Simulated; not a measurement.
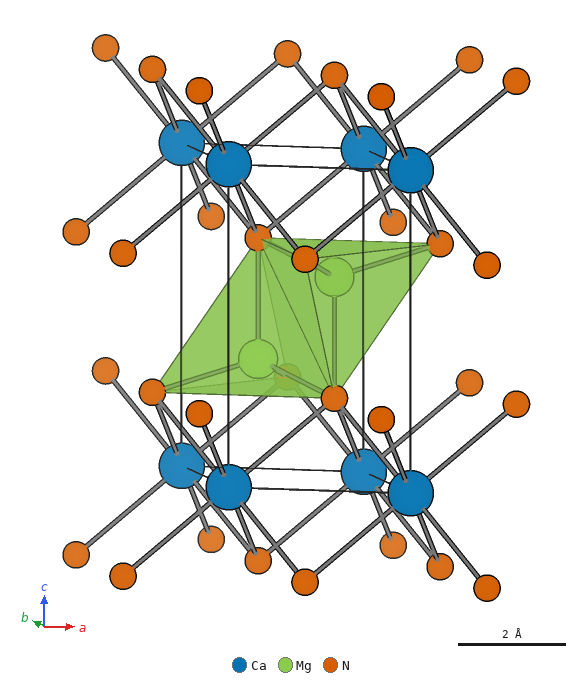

The crystal in a polyhedral representation, seen slightly off an axis. The lines enclose the conventional unit cell; boundary atoms appear with their images. A few atoms beyond the faces are included.

CaMg2N2, space group P-3m1 (No. 164), a = 3.55 Å, b = 3.55 Å, c = 6.12 Å, α = 90.00°, β = 90.00°, γ = 120.00°.

The calculation used DFT r2SCAN, scalar-relativistic, plane waves, PAW, with wavefunction cutoff 500 eV, a 9×9×6 grid in reciprocal space, Gaussian smearing of 0.02 eV, no spin polarisation.

### Is it conducting or gapped at this level?

A semiconductor at this level, with a gap of 2.59 eV on the k-mesh (the true edges may lie between mesh points, so the gap can be somewhat smaller).

The initial geometry was a structure listed in the Materials Project. Earlier steps of the study may have refined or changed the cell and positions. An electronic-structure calculation with the program was run on it.

Cost: the run behind this (5 atoms in its input, 3 SCF iterations) took 15 s of wall time on one thread (processor not recorded). The program was a development build.
